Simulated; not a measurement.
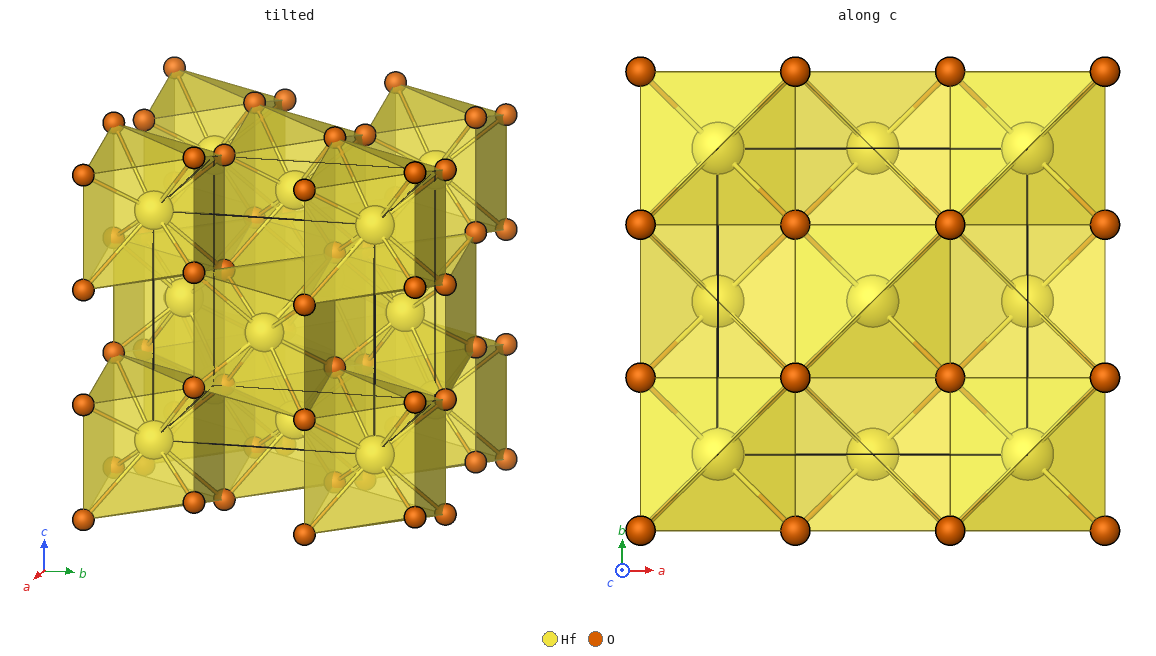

The figure gives a polyhedral picture of the atoms, viewed slightly off an axis and along the c axis. The edges of the drawn cell (a repeat of the simulation cell) are marked. Some atoms of the next cells are drawn as well.

HfO₂, a = 5.088 Å, b = 5.028 Å, c = 5.202 Å, α = 90.00°, β = 90.00°, γ = 90.00°. Strictly the space group is Ccce (No. 68, within 0.01 Å). It is a distorted form of a face-centred cubic structure, space group Fm-3m (No. 225) within 0.60 Å: fluorite (CaF₂ type). The structure was taken from a structure listed in the Materials Project. The cell was then strained or its atoms displaced on purpose. It went into a calculation with the program.

This one geometry was computed with an electronic-structure code (DFT, plane waves, PAW) at three levels of theory: HSE06, r2SCAN and PBE. It was relaxed with r2SCAN and then strained.

Q: Which level gives the highest pressure at this volume, and what does that say about its equilibrium volume?

A: Highest: PBE (5.9 GPa), which points to the largest equilibrium volume. Lowest, with the smallest volume: HSE06 (-0.1 GPa) and r2SCAN (0.0 GPa). Levels within 0.5 GPa of each other can't be told apart.

Q: How does the band gap change with the level of theory?

A: PBE: a gap of 4.71 eV, indirect; r2SCAN: a gap of 5.25 eV, indirect; HSE06: a gap of 6.35 eV, indirect.

Q: Collect the results in a table.

A:
| level | cutoff (eV) | k-mesh of the run's cell | gap (eV) | pressure (GPa) |
| --- | --- | --- | --- | --- |
| HSE06 | 420 | 4×4×4 | 6.35 | -0.1 |
| r2SCAN | 500 | 8×8×6 | 5.25 | 0.0 |
| PBE | 420 | 8×8×6 | 4.71 | 5.9 |

Gaps are taken on the k-mesh, the band path or extra points of each run.

Wall time of the runs with 6 atoms in the input: PBE single point, 8.4 s; r2SCAN single point, 16 s; HSE06 single point, 2.5 min. They ran on 4 threads of Intel Xeon at 2.5 GHz (Skylake/Cascade Lake). Launch command: `dft run input.yaml --threads 4 --pin off --max-ram 4608MiB --backend cpu --events-out ev --progress --plain --runs-dir out`. The times give a sense of scale, and aren't a controlled comparison. The hosts were shared, so the times are rough. The program was a development build.
